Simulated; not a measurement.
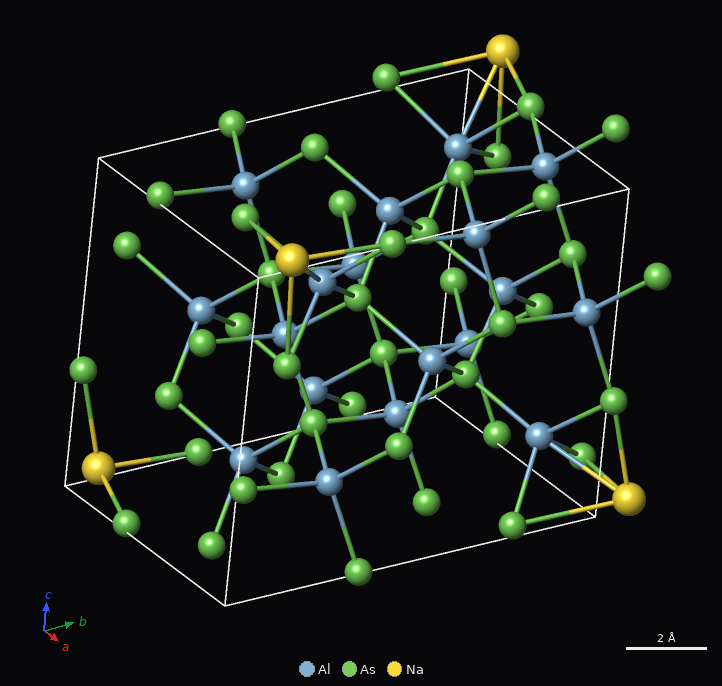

Structure drawing (ball-and-stick), viewed from a general direction. Lines trace the edges of the simulation cell. Some atoms of the next cells are drawn as well. Cell: a = 9.649 Å, b = 9.649 Å, c = 9.649 Å, α = 77.85°, β = 77.85°, γ = 77.85°.

The stoichiometry is NaAl₁₈As₁₈. The structure has R3m (No. 160) symmetry and a rhombohedral (trigonal R) lattice. It has 37 atoms to the cell (1 Na, 18 Al, 18 As). Coordination numbers (contacts within bonding distance): Na 9, Al 4 to 5 (mean 4.2) and As 4 to 5 (mean 4.3).

It goes back to a structure listed in the Materials Project, repeated into a supercell with a point defect put in. The atoms were relaxed in a fixed cell with DFT PBE, scalar-relativistic, plane waves, PAW.

The PBE relaxation behind this (37 atoms in its input) took 53 s of wall time on 4 threads of Intel Xeon 6975P-C (Granite Rapids), with a peak memory of 3.2 GiB. The host was shared with other jobs. The program was a development build.
